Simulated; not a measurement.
# Geometry relaxation, with input and output: WSi2

WSi2 (I4/mmm, 3 atoms in the cell), computed with DFT r2SCAN, scalar-relativistic, plane waves, PAW, no spin polarisation.

The structure derives from an entry of the Crystallography Open Database. It belongs to a series of runs on one base structure; here: volume × 1.040. Figures and captions count atoms from 1; the log counts them from 0 in places.

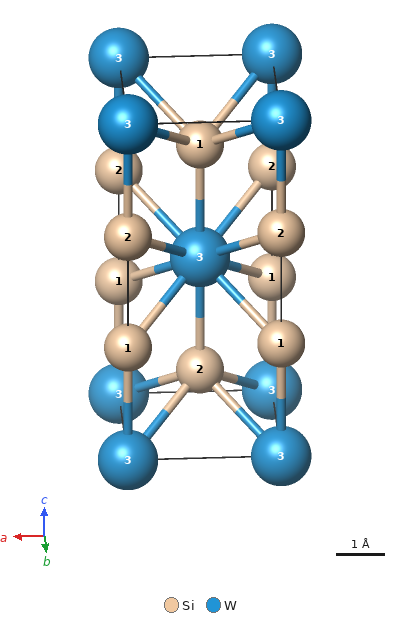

**Figure 1.** The structure as given in the input (ball-and-stick view of the cell 2 times as large as that of the calculation, set on its symmetry axes, seen at an oblique angle; atoms are numbered from 1 in the order of the input). An atom can appear more than once, as a periodic image.

## Results in brief

| quantity | value |
| --- | --- |
| outcome | converged |
| space group (tolerance 0.01 Å) | I4/mmm (139) |
| electrons treated | 22 |
| free energy | −11676.3255 eV |
| Fermi energy | 16.081 eV |
| gap on the k-point mesh | none (metallic) |
| pressure | −8.38 GPa |
| final volume | 41.86 Å³ |
| largest force (length of the vector) at the end | 0.001 eV/Å |
| final cell | a = 4.568 Å, b = 4.568 Å, c = 4.568 Å, α = 138.23°, β = 138.23°, γ = 60.55° |
| hardware | 4 threads of Arm Neoverse V2, 24 GiB of memory available, shared host |
| wall time | 29 s (CPU time 1.9 min) |
| peak memory | 0.71 GiB |

## Remarks

Spin–orbit coupling is left out, which matters for W. The cell is under a tension of 8.4 GPa at this level, so it is not at its volume of zero pressure.

## Input
```yaml
crystal:
  lattice:
    - [-1.6277856612, 1.6277856612, 3.9491074594]
    - [1.6277856612, -1.6277856612, 3.9491074594]
    - [1.6277856612, 1.6277856612, -3.9491074594]
  atoms:
    - { symbol: Si, position: [0.3351774603, 0.3351774603, 0.0] }
    - { symbol: Si, position: [0.6648225397, 0.6648225397, 0.0] }
    - { symbol: W, position: [0.0, 0.0, 0.0] }
basis:
  ecutwfc: 500
  ecutrho_ratio: 4
kpoints:
  mp_grid: { grid: [14, 14, 14] }
hamiltonian:
  xc: r2scan
scf:
  occupations: { method: gaussian, width: 0.05 }
output:
  forces: true
  stress: true
  eigenvalues: true
  write_density: true
  write_potential: true
  elf: true
  volumetric_format: npy
relax:
  f_tol: 0.01
  max_steps: 40
  cell: { stress_tol: 0.1, fix: [volume] }
```

Launch command:
```bash
dft run input.yaml --threads 4 --pin off --max-ram 7168MiB --backend cpu --events-out ev --progress --plain --runs-dir out
```

## What the program printed
```
Engine: dft, aarch64-unknown-linux-gnu
Pseudopotentials: kind: paw
Pseudopotential: Si, paw, valence charge 4, recommended cutoff 500 eV (meta_gga), Si.paw
Pseudopotential: W, paw, valence charge 14, recommended cutoff 500 eV (meta_gga), W.paw
Functional definition: r2SCAN
  parameter k0 = 0.174
  parameter k1 = 0.065
  parameter a1 = 4.9479
  exchange = r2scan_x(k0 = k0, k1 = k1, a1 = a1)
  correlation = r2scan_c
Crystal: 3 atoms, lattice volume = 41.856 Å³
Basis set: ecut = 500 eV, 1071 PW (Γ), exchange–correlation on 144×144×144 points (64 copies of the dense FFT grid, shifted against one another)
Bands: 15, of which v1, the nominal top of the filled ones, is band 11 counted from 1 (10 counted from 0)
Symmetry: 16 space group operations
Space group: I4/mmm (ITA 139), of the structure as read, at distance tolerance 3.5e-5 Å
k-points: 244 of 2744
Non-local potential: Si, projectors of the file, l = 0: 2, l = 1: 2, l = 2: 2
Non-local potential: W, projectors of the file, l = 0: 3, l = 1: 2, l = 2: 2, l = 3: 1
PAW form: soft (Blöchl's): semilocal exchange-correlation on the pseudo side does not see the compensation charge
PAW frozen core: Si, regenerated for the run's functional (the file was generated under x = pbe(κ = 0.804, μ = 0.2195149727645171), c = pbe(β = 0.06672455060314922))
PAW frozen core: W, regenerated for the run's functional (the file was generated under x = pbe(κ = 0.804, μ = 0.2195149727645171), c = pbe(β = 0.06672455060314922))
PAW one-centre angular grid: Si, 302 points (default); XC on 160 Gauss nodes
PAW one-centre angular grid: W, 590 points (default); XC on 160 Gauss nodes
Initial density: superposition of atomic densities (neutral atoms: chi_scale 0, normalization atom), corrected by the library's trained network
Initial wavefunctions: pseudopotential atomic-orbital guess
Functional: x = r2scan, c = r2scan; τ floored in thin density (d = 2e-4 eV/Å³)
SCF iter   1: F=—  HF=-11676.276948 eV  |F-HF|=—  |Δ(HF+E_count)|=         —  Δρ=9.43e-3  dr2=5.84e-2  dr2_τ=7.51e-2  ethr=1.77e-3  ⟨swp⟩=5.9  Hψ=21803  notcnv=0
preconditioner: auto → none  [insulator: Δε(μ)=0.119 eV  Ē_g=8.365 eV  σ=0.050 eV  W_gap=0.72  n_scr=10 (ndim 8)  ℏωp=21.5 eV  f_vac=0.000  D(μ)=0.12/eV (n_scr^D=0)  ε∞_Penn≈7.6]
SCF iter   2: F=—  HF=-11676.334192 eV  |F-HF|=—  |Δ(HF+E_count)|=   5.72e-2  Δρ=7.50e-3  dr2=4.79e-2  dr2_τ=5.85e-3  ethr=2.66e-4  ⟨swp⟩=2.7  Hψ=8485  notcnv=0  defer=6
SCF iter   3: F=—  HF=-11676.324275 eV  |F-HF|=—  |Δ(HF+E_count)|=   9.92e-3  Δρ=2.93e-3  dr2=1.88e-3  dr2_τ=1.34e-4  ethr=2.18e-4  ⟨swp⟩=2.2  Hψ=5888  notcnv=0  defer=6
SCF iter   4: F=—  HF=-11676.325269 eV  |F-HF|=—  |Δ(HF+E_count)|=   9.94e-4  Δρ=3.99e-4  dr2=7.72e-5  dr2_τ=1.93e-5  ethr=8.55e-6  ⟨swp⟩=2.5  Hψ=6386  notcnv=0  defer=6
SCF iter   5: F=—  HF=-11676.325257 eV  |F-HF|=—  |Δ(HF+E_count)|=   1.27e-5  Δρ=1.09e-4  dr2=3.71e-6  dr2_τ=6.17e-7  ethr=3.51e-7  ⟨swp⟩=2.2  Hψ=5332  notcnv=0  defer=6
SCF iter   6: F=—  HF=-11676.325257 eV  |F-HF|=—  |Δ(HF+E_count)|=   1.16e-7  Δρ=3.97e-5  dr2=4.64e-7  dr2_τ=3.85e-8  ethr=1.68e-8  ⟨swp⟩=2.7  Hψ=6050  notcnv=0  defer=6
SCF iter   7: F=-11676.325257 eV  HF=-11676.325257 eV  |F-HF|=1.49e-8  |Δ(HF+E_count)|=   4.07e-7  Δρ=7.14e-6  dr2=1.19e-8  dr2_τ=7.71e-10  ethr=4.55e-10  ⟨swp⟩=10.1  Hψ=26955  notcnv=0
SCF 1 converged in 7 iterations: F = -11676.325257 eV  dr2 = 1.19e-8
  greatest PAW one-centre occupation: 0.999 electrons in one spin orbital (limit 2), on the W atom at site 2 (counted from 0), in its partial waves of l = 0
relax step   1: F+E_penalty+E_count = -11676.32525708 eV  Δ(F+E_penalty+E_count) = +0.000e0 eV  max|allowed force component| = 6.153e-2 eV/Å  Δτ_max = 0.0000 Å  P = -8.474 GPa  Ω = 41.856 Å³  fix = [volume]  reactions: volume -8.474 GPa  (7 SCF iters, dr2 threshold 1.00e-7 eV, accepted)
Initial density: handed on by an earlier stage of this run
Initial wavefunctions: those handed on with the density
iter 1 solved again at ethr=1.24e-7 eV; its pass at ethr=3.10e-3 eV (dr2=2.74e-5 eV) is discarded
SCF iter   1: F=—  HF=-11676.325448 eV  |F-HF|=—  |Δ(HF+E_count)|=         —  Δρ=3.47e-4  dr2=3.57e-5  dr2_τ=8.25e-5  ethr=1.24e-7  ⟨swp⟩=2.5  Hψ=22213  notcnv=0
preconditioner: auto → none  [insulator: Δε(μ)=0.143 eV  Ē_g=8.395 eV  σ=0.050 eV  W_gap=0.74  n_scr=10 (ndim 8)  ℏωp=21.5 eV  f_vac=0.000  D(μ)=0.11/eV (n_scr^D=0)  ε∞_Penn≈7.5]
SCF iter   2: F=—  HF=-11676.325480 eV  |F-HF|=—  |Δ(HF+E_count)|=   3.18e-5  Δρ=1.26e-4  dr2=4.54e-6  dr2_τ=5.14e-7  ethr=1.24e-7  ⟨swp⟩=2.0  Hψ=5910  notcnv=0
SCF iter   3: F=—  HF=-11676.325481 eV  |F-HF|=—  |Δ(HF+E_count)|=   7.67e-7  Δρ=7.36e-5  dr2=4.00e-6  dr2_τ=4.85e-7  ethr=2.06e-8  ⟨swp⟩=2.2  Hψ=5585  notcnv=0
SCF iter   4: F=-11676.325480 eV  HF=-11676.325480 eV  |F-HF|=1.50e-8  |Δ(HF+E_count)|=   7.99e-7  Δρ=2.35e-5  dr2=1.17e-7  dr2_τ=1.26e-8  ethr=1.36e-9  ⟨swp⟩=7.7  Hψ=24332  notcnv=0
SCF 2 converged in 4 iterations: F = -11676.325480 eV  dr2 = 1.17e-7
relax step   2: F+E_penalty+E_count = -11676.32548033 eV  Δ(F+E_penalty+E_count) = -2.232e-4 eV  max|allowed force component| = 4.346e-4 eV/Å  Δτ_max = 0.0029 Å  P = -8.355 GPa  Ω = 41.856 Å³  energy of the carried Pulay correction = -1.636e-18 eV  fix = [volume]  reactions: volume -8.355 GPa  (4 SCF iters, dr2 threshold 3.00e-7 eV, accepted)
iter 1 solved again at ethr=2.32e-8 eV; its pass at ethr=3.10e-3 eV (dr2=5.11e-6 eV) is discarded
SCF iter   1: F=—  HF=-11676.325510 eV  |F-HF|=—  |Δ(HF+E_count)|=         —  Δρ=1.23e-4  dr2=7.19e-6  dr2_τ=1.35e-5  ethr=2.32e-8  ⟨swp⟩=2.5  Hψ=22147  notcnv=0
preconditioner: auto → none  [insulator: Δε(μ)=0.140 eV  Ē_g=8.395 eV  σ=0.050 eV  W_gap=0.73  n_scr=10 (ndim 8)  ℏωp=21.5 eV  f_vac=0.000  D(μ)=0.11/eV (n_scr^D=0)  ε∞_Penn≈7.5]
SCF iter   2: F=—  HF=-11676.325515 eV  |F-HF|=—  |Δ(HF+E_count)|=   4.94e-6  Δρ=3.28e-5  dr2=5.88e-7  dr2_τ=7.80e-8  ethr=2.32e-8  ⟨swp⟩=2.0  Hψ=6112  notcnv=0
SCF iter   3: F=—  HF=-11676.325515 eV  |F-HF|=—  |Δ(HF+E_count)|=   1.32e-8  Δρ=2.13e-5  dr2=3.39e-7  dr2_τ=4.44e-8  ethr=8.18e-10  ⟨swp⟩=10.4  Hψ=27227  notcnv=0
SCF iter   4: F=-11676.325515 eV  HF=-11676.325515 eV  |F-HF|=1.76e-9  |Δ(HF+E_count)|=   6.58e-8  Δρ=6.90e-6  dr2=1.69e-8  dr2_τ=1.94e-9  ethr=8.18e-10  ⟨swp⟩=7.1  Hψ=22998  notcnv=0
SCF 3 converged in 4 iterations: F = -11676.325515 eV  dr2 = 1.69e-8
relax step   3: F+E_penalty+E_count = -11676.32551512 eV  Δ(F+E_penalty+E_count) = -3.479e-5 eV  max|allowed force component| = 1.319e-3 eV/Å  Δτ_max = 0.0001 Å  P = -8.376 GPa  Ω = 41.856 Å³  energy of the carried Pulay correction = +7.200e-16 eV  fix = [volume]  reactions: volume -8.376 GPa  (4 SCF iters, dr2 threshold 1.80e-7 eV, accepted)
Initial wavefunctions: pseudopotential atomic-orbital guess (no wavefunctions were taken with the density)
iter 1 solved again at ethr=1.95e-8 eV; its pass at ethr=3.10e-3 eV (dr2=4.30e-6 eV) is discarded
SCF iter   1: F=—  HF=-11676.325515 eV  |F-HF|=—  |Δ(HF+E_count)|=         —  Δρ=7.35e-6  dr2=1.75e-8  dr2_τ=4.40e-9  ethr=1.95e-8  ⟨swp⟩=3.2  Hψ=32824  notcnv=0
preconditioner: auto → none  [insulator: Δε(μ)=0.141 eV  Ē_g=8.395 eV  σ=0.050 eV  W_gap=0.74  n_scr=10 (ndim 8)  ℏωp=21.5 eV  f_vac=0.000  D(μ)=0.11/eV (n_scr^D=0)  ε∞_Penn≈7.5]
SCF iter   2: F=—  HF=-11676.325515 eV  |F-HF|=—  |Δ(HF+E_count)|=   6.25e-8  Δρ=4.14e-6  dr2=6.61e-9  dr2_τ=6.86e-10  ethr=7.95e-11  ⟨swp⟩=2.0  Hψ=5698  notcnv=0
SCF iter   3: F=—  HF=-11676.325515 eV  |F-HF|=—  |Δ(HF+E_count)|=  8.75e-10  Δρ=2.42e-6  dr2=3.29e-9  dr2_τ=4.17e-10  ethr=3.01e-11  ⟨swp⟩=2.1  Hψ=5410  notcnv=0
SCF iter   4: F=-11676.325515 eV  HF=-11676.325515 eV  |F-HF|=4.55e-11  |Δ(HF+E_count)|=  8.55e-11  Δρ=4.49e-7  dr2=3.56e-11  dr2_τ=3.33e-12  ethr=1.00e-12  ⟨swp⟩=5.8  Hψ=20112  notcnv=0
SCF 4 converged in 4 iterations: F = -11676.325515 eV  dr2 = 3.56e-11
relax step   4: F+E_penalty+E_count = -11676.32551526 eV  Δ(F+E_penalty+E_count) = -1.447e-7 eV  max|allowed force component| = 1.371e-3 eV/Å  Δτ_max = 0.0000 Å  P = -8.376 GPa  Ω = 41.856 Å³  fix = [volume]  reactions: volume -8.376 GPa  stress off target by 7.37e-3 GPa on what of the cell is left free  SCF on the basis re-selected at this cell (its energy is not comparable with the rows above)  (4 SCF iters)
```

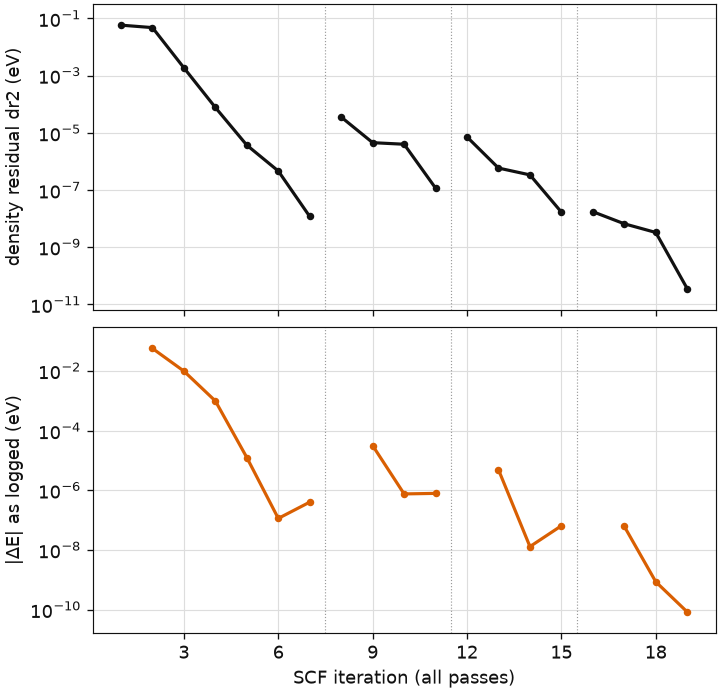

**Figure 2.** Convergence of the self-consistent field: density residual dr2 and size of the energy change against the SCF iteration. The dotted lines part the SCF passes of the relaxation: geometry steps, rejected trials and re-solves on a re-selected basis. The passes take 7, 4, 4 and 4 iterations.

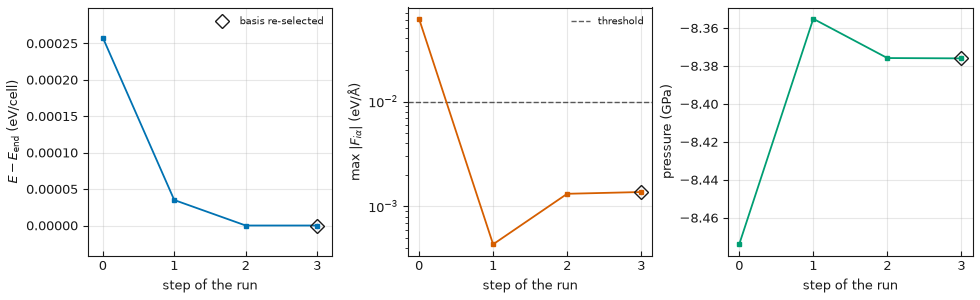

**Figure 3.** Progress of the relaxation, step by step (the first geometry is step 0 here and step 1 in the log). No atom moves by more than 0.005 Å relative to the cell. The space group stays I4/mmm (No. 139). The energy falls by 0.3 meV per cell of the calculation in 2 geometry steps. Largest force component: 0.062 eV/Å at the start, 0.0014 eV/Å at the end. The pressure goes from −8.47 to −8.38 GPa. A last SCF at the same geometry on a re-selected plane-wave basis shifts the energy by next to nothing (0.0 meV per cell of the calculation). (Atoms are counted from 1 in the order of the input.)

```
basis re-selected at this cell: Δ(F+E_penalty+E_count) = -1.447e-7 eV, ΔP = -0.000 GPa vs the last step (what re-selecting the basis moved, of the pressure what is left beyond the Pulay correction that the steps carried, after the strain that the cell walked since its last selection, with what the two solves' SCF thresholds leave and, on support functions, any second-order correction that the steps lacked; it is no measure of the basis error at this ecutwfc). This SCF's stress stands 7.37e-3 GPa from its target on what of the cell is left free (relax.cell.stress_tol is 1.00e-1 GPa) and its largest allowed force component is 1.37e-3 eV/Å (relax.f_tol is 1.00e-2 eV/Å): within both
SCF converged after 4 iterations
Free energy (F): -11676.325515 eV
Harris-Foulkes:  -11676.325515 eV  (|F-HF|=4.55e-11)
Internal energy: -11676.325378 eV  (E = F + TS)
E sigma→0 (E₀):  -11676.325446 eV
Entropy (-TS):   -0.000138 eV (-0.046 meV/atom)
Fermi energy:    16.080536 eV
--- Per-component energies (eV) ---
  E_band       = -109.500577
  E_kinetic    = 538.857230
  E_local      = -970.147337  (includes V_loc(G=0)·N_el)
  E_nonlocal   = 48.733136
  E_hartree    = 379.397622
  E_xc         = -355.263389
  E_vxc        = -364.964565  (∫ρ·V_xc dr)
  E_paw        = -9632.261301  (= ΣΔE_a)
  E_vpaw       = -138.708140  (= ΣTr[D̂ρ^β])
  E_aug_tail   = -0.000048  (compensation charges beyond the density's cutoff)
  E_vtau       = 17.933927  (kinetic-family band-sum trace: ∫τ·v_τ [+ j·A + Jᵃ·Aᵃ] dr)
  E_ewald      = -1684.900477
  E_core_change = -0.740815  (= ΣΔE_core)
  E_smearing   = -0.000138  (= −TS)
  E_closure    = 0.000000  (closes the sum)
  Σ components = -11676.325515   (vs F -11676.325515, Δ=0.00e0)
--- Forces (eV/Å), atoms counted from 1 ---
  atom   1  Si    -0.00000000     0.00000000     0.00137129
  atom   2  Si     0.00000000     0.00000000    -0.00137129
  atom   3  W      0.00000000     0.00000000     0.00000000
  max |Σ_I F_I| component: 2.78e-17 eV/Å
--- Stress (GPa, compression-positive) ---
       -8.379635       0.000000      -0.000000
        0.000000      -8.379635       0.000000
        0.000000       0.000000      -8.368582
  P = ⅓ Tr σ = -8.3760 GPa (-83.760 kbar)
--- Band table (eV; the first three rows and the last of 244) ---
  k-point 0: bands = ["-59.6987", "-23.3329", "-23.3298", "-23.3298", "1.5186", "9.0580", "12.2273", "12.8334", "13.1131", "13.1131", "16.5801", "18.8459", "19.0747", "19.0747", "19.3997"]
  k-point 1: bands = ["-59.6980", "-23.3395", "-23.3383", "-23.3309", "1.6876", "9.2070", "11.7131", "12.7071", "12.8520", "13.6442", "15.7710", "18.6136", "19.2113", "19.2486", "19.8371"]
  k-point 2: bands = ["-59.6961", "-23.3662", "-23.3622", "-23.3256", "2.1825", "9.6032", "11.0686", "11.8192", "12.9241", "14.1752", "14.2521", "18.4714", "19.5359", "19.5765", "20.4175"]
  k-point 243: bands = ["-59.6986", "-23.3498", "-23.3310", "-23.3310", "3.9016", "4.6140", "12.3006", "13.5137", "15.0909", "15.0909", "15.5374", "15.5374", "16.7577", "20.8777", "21.1502"]
--- Relaxed structure (3 steps of the walk, 3 accepted, 1 SCFs on fresh bases) ---
  F+E_penalty+E_count = -11676.32551526 eV   max|allowed force component| = 1.371e-3 eV/Å   (the final SCF, on the basis selected at the relaxed cell)
  cell:  # Å, volume = 41.8556 Å³
    - [-1.6285516223200698, 1.6285516223200698, 3.9453935440586716]
    - [1.6285516223200698, -1.6285516223200698, 3.9453935440586716]
    - [1.6285516223200698, 1.6285516223200698, -3.9453935440586716]
  atoms:
    - { symbol: Si, position: [0.3355461381903444, 0.3355461381903444, -7.548803613085695e-36] }
    - { symbol: Si, position: [0.6644538618096558, 0.6644538618096558, -1.1246176811331749e-35] }
    - { symbol: W, position: [-1.1439316601197811e-21, -1.143931660119804e-21, 1.8794980424417444e-35] }
```

## Trajectory as extended XYZ (Å, eV, eV/Å), 4 frames, from step=1 to step=4
```
3
Lattice="-1.6278 1.6278 3.9491 1.6278 -1.6278 3.9491 1.6278 1.6278 -3.9491" Properties=species:S:1:pos:R:3:forces:R:3 step=1 energy=-11676.32526 pressure_GPa=-8.47
Si    0.0000    0.0000    2.6473    0.0000   0.0000   0.0615
Si    0.0000    0.0000    5.2509    0.0000   0.0000  -0.0615
W     0.0000    0.0000    0.0000    0.0000   0.0000   0.0000
3
Lattice="-1.6291 1.6291 3.9429 1.6291 -1.6291 3.9429 1.6291 1.6291 -3.9429" Properties=species:S:1:pos:R:3:forces:R:3 step=2 energy=-11676.32548 pressure_GPa=-8.36
Si    0.0000    0.0000    2.6460    0.0000   0.0000   0.0004
Si    0.0000    0.0000    5.2398    0.0000   0.0000  -0.0004
W     0.0000    0.0000    0.0000    0.0000   0.0000   0.0000
3
Lattice="-1.6286 1.6286 3.9454 1.6286 -1.6286 3.9454 1.6286 1.6286 -3.9454" Properties=species:S:1:pos:R:3:forces:R:3 step=3 energy=-11676.32552 pressure_GPa=-8.38
Si    0.0000    0.0000    2.6477    0.0000   0.0000   0.0013
Si    0.0000    0.0000    5.2431    0.0000   0.0000  -0.0013
W     0.0000    0.0000    0.0000    0.0000   0.0000   0.0000
3
Lattice="-1.6286 1.6286 3.9454 1.6286 -1.6286 3.9454 1.6286 1.6286 -3.9454" Properties=species:S:1:pos:R:3:forces:R:3 step=4 energy=-11676.32552 pressure_GPa=-8.38
Si    0.0000    0.0000    2.6477    0.0000   0.0000   0.0014
Si    0.0000    0.0000    5.2431    0.0000   0.0000  -0.0014
W     0.0000    0.0000    0.0000    0.0000   0.0000   0.0000
```

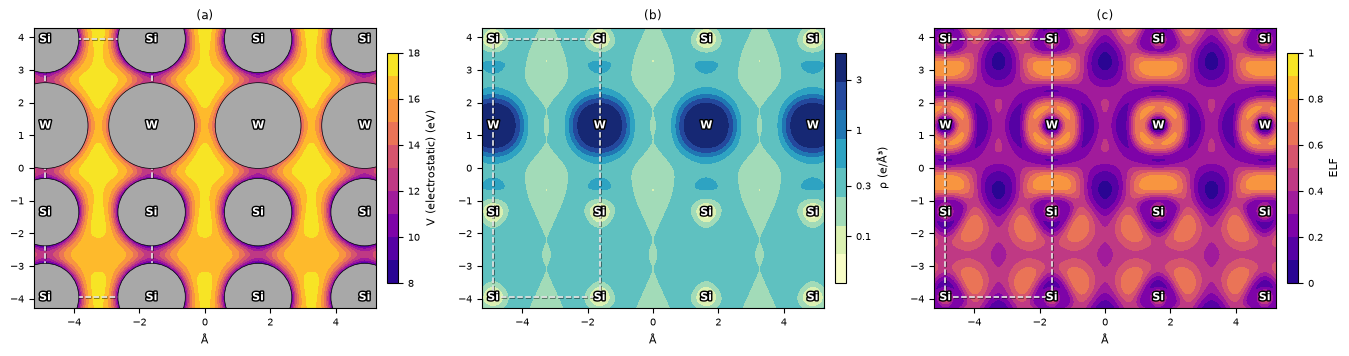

**Figure 4.** (a) electrostatic potential energy of an electron; (b) valence electron density; (c) electron localisation function on the (100) plane of the conventional cell. Grey discs, where drawn, cover atomic cores. Atoms in the plane: Si and W. Si–W (2.65 Å): ρ is about 0.4 e/Å³ halfway; the ELF is about 0.45 at the midpoint. Away from the nuclei the density in this plane falls to 0.13 e/Å³ at its lowest. The strong features right at W lie inside the PAW spheres (semicore, d or f shells) and say nothing about bonding. Outside the cores the potential energy rises away from the atoms and is highest about 1.7 Å from the nearest atoms; outside the discs it spans about 9 eV, and its zero is arbitrary. The fields are those of the smooth PAW valence density.
